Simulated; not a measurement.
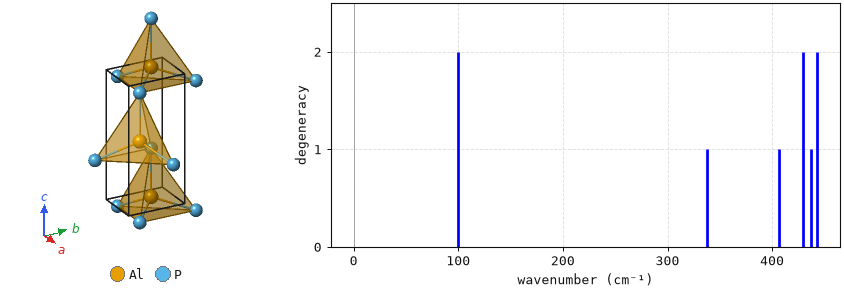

The picture above shows the zone-centre optical phonon frequencies (the three acoustic modes are left out) for AlP, space group P6_3mc (No. 186). The conventional cell is drawn beside the plot.

Structure:
```yaml
crystal:
  lattice:
    - [3.84364, 0.00000, 0.00000]
    - [-1.92182, 3.32869, 0.00000]
    - [0.00000, 0.00000, 6.31161]
  atoms:
    - { symbol: Al, position: [0.33333, 0.66667, 0.00014] }
    - { symbol: Al, position: [0.66667, 0.33333, 0.50014] }
    - { symbol: P, position: [0.33333, 0.66667, 0.37486] }
    - { symbol: P, position: [0.66667, 0.33333, 0.87486] }
```

Computed with an electronic-structure code: harmonic phonon frequencies at the zone centre with atoms at rest in the given cell, without the long-range term of polar modes, the three translations left out, imaginary frequencies are negative; plane waves with PAW datasets, Γ-centred k mesh. Level: PBE, no spin polarisation.

wave cutoff 420 eV; k mesh 12×12×4; occupations fixed; pressure 3 GPa; phonon method linear response.

> Is the structure dynamically stable by these modes?

No frequency is imaginary, so the structure is stable to these displacements (zone-boundary modes weren't tested here).

> What is the highest frequency?

The highest mode lies at 443.1 cm⁻¹ (without the field of polar modes).

> List the optical modes with their degeneracies.

99.3 (×2), 337.5, 406.3, 429.7 (×2), 437.5, 443.1 (×2) cm⁻¹.

Limits of the calculation: response not fully shown to be converged on the k mesh.

Run time: the PBE phonon run behind this took 2.9 min on one thread of Arm Neoverse V1, with a peak memory of 0.91 GiB. Launch command: `dft run input.yaml --threads 1 --pin off --max-ram 3072MiB --backend cpu --events-out ev --progress --plain --runs-dir out`. The host was shared, so the time is rough. The program was a development build.
